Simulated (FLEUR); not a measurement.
**Energy of BeSe along an even scaling of the cell**

System: BeSe (F-43m, 2 atoms in the cell).
Method: Kohn-Sham DFT of a periodic cell, PBEsol, all-electron, no spin polarisation (FLEUR MaX-R8.1 (later development tree)).

The 7 runs differ only in the geometry, by an even scaling of the cell at fixed fractional positions. The structure derives from an entry of the Crystallography Open Database.

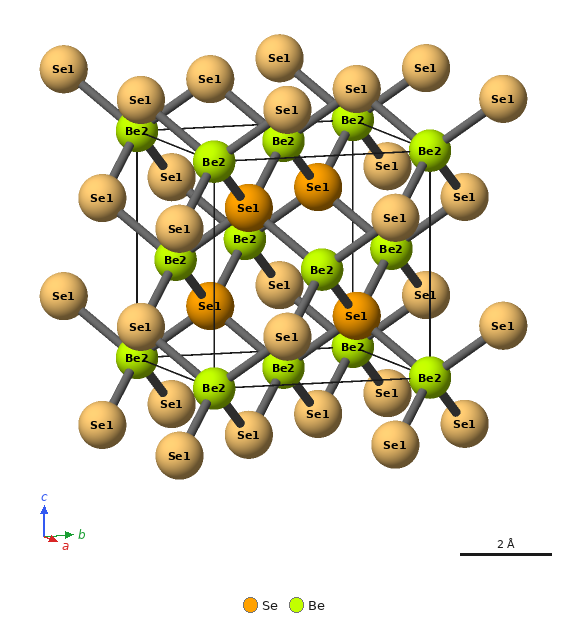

Figure 1. The structure of run 4 (ball-and-stick view of the cell 4 times as large as that of the calculation, set on its symmetry axes, seen slightly off an axis; neighbours outside the cell are drawn fainter; atoms are numbered from 1 in the order of the input). An atom can appear more than once, as a periodic image.

### Input of run 4
```
<?xml version="1.0" encoding="UTF-8" standalone="no"?>
<fleurInput fleurInputVersion="0.39">
   <comment>
      BeSe                                                                                                
   </comment>
   <calculationSetup>
      <cutoffs Kmax="4.64" Gmax="14.4" GmaxXC="14.4" numbands="0"/>
      <scfLoop itmax="60" minDistance="0.00001" maxIterBroyd="15" imix="Anderson" alpha="0.05" precondParam="0.0" spinf="2.0" sdNocoIR="T"/>
      <coreElectrons ctail="T" frcor="F" kcrel="0" coretail_lmax="0"/>
      <xcFunctional name="PBEs" relativisticCorrections="F"/>
      <magnetism jspins="1"/>
      <soc l_soc="F" theta="0.0" phi="0.0" spav="F"/>
      <expertModes spex="0" secvar="F"/>
      <geometryOptimization l_f="F" forcealpha="1.0" forcemix="BFGS" epsdisp="0.00001" epsforce="0.00001"/>
      <ldaU l_linMix="F" mixParam="0.05" spinf="1.0"/>
   </calculationSetup>
   <cell>
      <bzIntegration valenceElectrons="20.0" mode="hist" fermiSmearingEnergy="0.00183747">
         <kPointListSelection listName="default-1"/>
         <!-- k-points included here -->
         <xi:include xmlns:xi="http://www.w3.org/2001/XInclude" href="kpts.xml"> </xi:include>
      </bzIntegration>
      <!-- symmetry operations included here -->
      <xi:include xmlns:xi="http://www.w3.org/2001/XInclude" href="sym.xml"> </xi:include>
      <bulkLattice scale="1.0">
         <bravaisMatrix>
            <row-1>    0.0000000000000000     4.7904557258610003     4.7904557258610003</row-1>
            <row-2>    4.7904557258610003     0.0000000000000000     4.7904557258610003</row-2>
            <row-3>    4.7904557258610003     4.7904557258610003     0.0000000000000000</row-3>
         </bravaisMatrix>
      </bulkLattice>
   </cell>
   <atomSpecies>
      <species name="Selenium (Se)" element="Se" atomicNumber="34">
         <mtSphere radius="2.11" gridPoints="721" logIncrement="0.017"/>
         <atomicCutoffs lmax="9" lnonsphr="9"/>
         <electronConfig flipSpins="F">
            <coreConfig>(1s1/2) (2s1/2) (2p1/2) (2p3/2) (3s1/2) (3p1/2) (3p3/2)</coreConfig>
            <valenceConfig>(3d3/2) (3d5/2) (4s1/2) (4p1/2) (4p3/2)</valenceConfig>
            <stateOccupation state="(4p1/2)" spinUp="0.666667" spinDown="0.666667"/>
            <stateOccupation state="(4p3/2)" spinUp="1.333333" spinDown="1.333333"/>
         </electronConfig>
         <energyParameters s="4" p="4" d="4" f="4"/>
         <lo type="SCLO" l="2" n="3" eDeriv="0"/>
         <lo type="SCLO" l="0" n="4" eDeriv="2"/>
         <lo type="SCLO" l="1" n="4" eDeriv="2"/>
         <lo type="SCLO" l="3" n="4" eDeriv="2"/>
      </species>
      <species name="Beryllium (Be)" element="Be" atomicNumber="4">
         <mtSphere radius="1.61" gridPoints="553" logIncrement="0.018"/>
         <atomicCutoffs lmax="8" lnonsphr="8"/>
         <electronConfig flipSpins="F">
            <coreConfig></coreConfig>
            <valenceConfig>(1s1/2) (2s1/2)</valenceConfig>
         </electronConfig>
         <energyParameters s="2" p="2" d="3" f="4"/>
         <lo type="SCLO" l="0" n="1" eDeriv="0"/>
         <lo type="SCLO" l="1" n="2" eDeriv="2"/>
         <lo type="SCLO" l="2" n="3" eDeriv="2"/>
      </species>
   </atomSpecies>
   <atomGroups>
      <atomGroup species="Selenium (Se)">
         <relPos label="                   1">-1.000/4.000 -1.000/4.000 -1.000/4.000</relPos>
         <force calculate="T" relaxXYZ="TTT"/>
      </atomGroup>
      <atomGroup species="Beryllium (Be)">
         <relPos label="                   2">.0000000000 .0000000000 .0000000000</relPos>
         <force calculate="T" relaxXYZ="TTT"/>
      </atomGroup>
   </atomGroups>
   <output dos="F" band="F" slice="F">
      <checks vchk="F" cdinf="F"/>
      <bandDOS minEnergy="-.5*Htr" maxEnergy="0.5*Htr" sigma="0.015" storeEVData="T"/>
      <vacuumDOS vacdos="F" integ="F" star="F" nstars="0" locx1="0.0" locy1="0.0" locx2="0.0" locy2="0.0" nstm="0" tworkf="0.0"/>
      <unfoldingBand unfoldBand="F" supercellX="1" supercellY="1" supercellZ="1"/>
      <plotting iplot="0" polar="F">
         <plot TwoD="T" vec1="  1.0  0.0  0.0" vec2="  0.0  1.0  0.0" vec3="  0.0  0.0  1.0" zero="  0.0  0.0  0.0" file="plot"/>
      </plotting>
      <chargeDensitySlicing numkpt="0" minEigenval="0.0" maxEigenval="0.0" nnne="0" pallst="F"/>
      <specialOutput eonly="F"/>
      <moessbauerParams electricFieldGradient="T" isomerShift="T" coreHyperfine="T" valenceHyperfine="T"/>
      <magneticCircularDichroism mcd="F" energyLo="-10.0" energyUp="0.0"/>
   </output>
  <!-- We include the file relax.xml here to enable relaxations (see documentation) -->
  <xi:include xmlns:xi="http://www.w3.org/2001/XInclude" href="relax.xml"> <xi:fallback/> </xi:include>
</fleurInput>
```

Command:
```bash
inpgen -f crystal.txt -profile fastHighL; fleur_MPI
```

Run 6 has the same physical settings and fractional positions; its lattice vectors (Å) are:
```
   0.000000    2.568359    2.568359
   2.568359    0.000000    2.568359
   2.568359    2.568359    0.000000
```

### Results, with one run withheld

```tsv
run	volume per atom (Å³)	free energy per atom, from the lowest run given (meV)	gap on the mesh (eV)
1	15.313	40.33	2.33
2	15.639	23.94	2.38
3	15.965	12.03	2.43
4	16.290	4.20	2.47
5	16.616	0.00	2.52
6	16.942	?	?
7	17.268	1.44	2.60
```

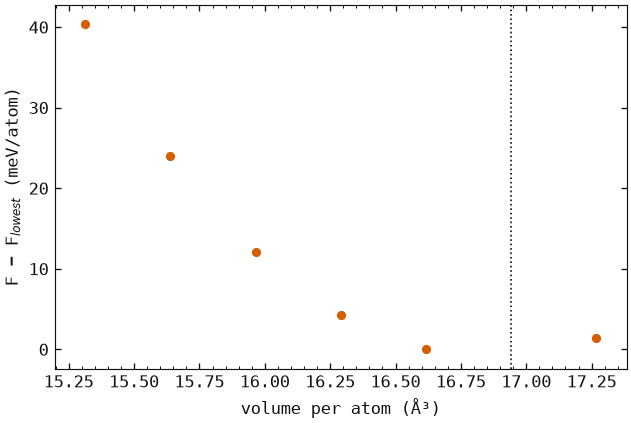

Figure 2. Free energy per atom of the runs given; the dotted line marks run 6.

Estimate the energy of run 6 from the others.

A cubic polynomial in V^(−2/3) (the Birch–Murnaghan form), fitted to the 6 runs given, misses them by at most 0.01 meV per atom. With x = V^(−2/3) − 0.15644 Å⁻², it reads F = 6.8333 + 3541.5 x + 4.0439e+05 x² − 2.3176e+05 x³ (meV per atom). At run 6 it gives −0.81 meV per atom, and the run itself gives −0.75. The fit has its minimum at 16.862 Å³ per atom, where V d²F/dV² gives 79.6 GPa: the bulk modulus at this level, since symmetry fixes the shape and the positions. The gap on the mesh goes, without turning, from 2.33 eV in run 1 to 2.60 eV in run 7; run 6 has 2.56 eV. These are gaps of this functional on this mesh, which can miss the band edges; they aren't the measured gap.

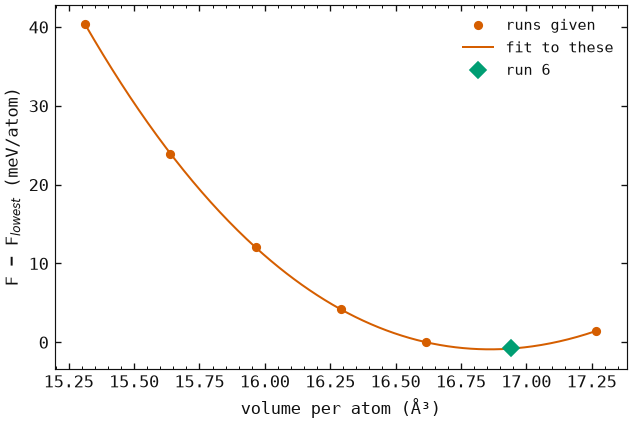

Figure 3. The fit and the withheld run.

### End of the output (run 6)
```
[...]

 Iteration:     6   Distance:       0.04825036 me/bohr^3
Nuclear radius smaller than smallest radial mesh point for atom type 2 -- skipping its core isomer shift
Nuclear radius smaller than smallest radial mesh point for atom type 2 -- skipping its isomer shift

 Iteration:     7   Distance:       0.05257339 me/bohr^3
Nuclear radius smaller than smallest radial mesh point for atom type 2 -- skipping its core isomer shift
Nuclear radius smaller than smallest radial mesh point for atom type 2 -- skipping its isomer shift

 Iteration:     8   Distance:       0.00315251 me/bohr^3
Nuclear radius smaller than smallest radial mesh point for atom type 2 -- skipping its core isomer shift
Nuclear radius smaller than smallest radial mesh point for atom type 2 -- skipping its isomer shift

 Iteration:     9   Distance:       0.00192050 me/bohr^3
Nuclear radius smaller than smallest radial mesh point for atom type 2 -- skipping its core isomer shift
Nuclear radius smaller than smallest radial mesh point for atom type 2 -- skipping its isomer shift

 Iteration:    10   Distance:       0.00027966 me/bohr^3
Nuclear radius smaller than smallest radial mesh point for atom type 2 -- skipping its core isomer shift
Nuclear radius smaller than smallest radial mesh point for atom type 2 -- skipping its isomer shift

 Iteration:    11   Distance:       0.00015853 me/bohr^3
Nuclear radius smaller than smallest radial mesh point for atom type 2 -- skipping its core isomer shift
Nuclear radius smaller than smallest radial mesh point for atom type 2 -- skipping its isomer shift

 Iteration:    12   Distance:       0.00002608 me/bohr^3
Nuclear radius smaller than smallest radial mesh point for atom type 2 -- skipping its core isomer shift
Nuclear radius smaller than smallest radial mesh point for atom type 2 -- skipping its isomer shift

 Iteration:    13   Distance:       0.00000420 me/bohr^3

 ********************************************************************
 Run finished successfully
 Stop message:
   all done
 ********************************************************************
```

Wall times with 2 atoms in the input: PBEsol equation of state (6 runs), 82 to 99 s each; PBEsol single point, 86 s. They ran on one thread of AMD EPYC 7571. This isn't a like-for-like benchmark. The hosts were shared with other jobs.
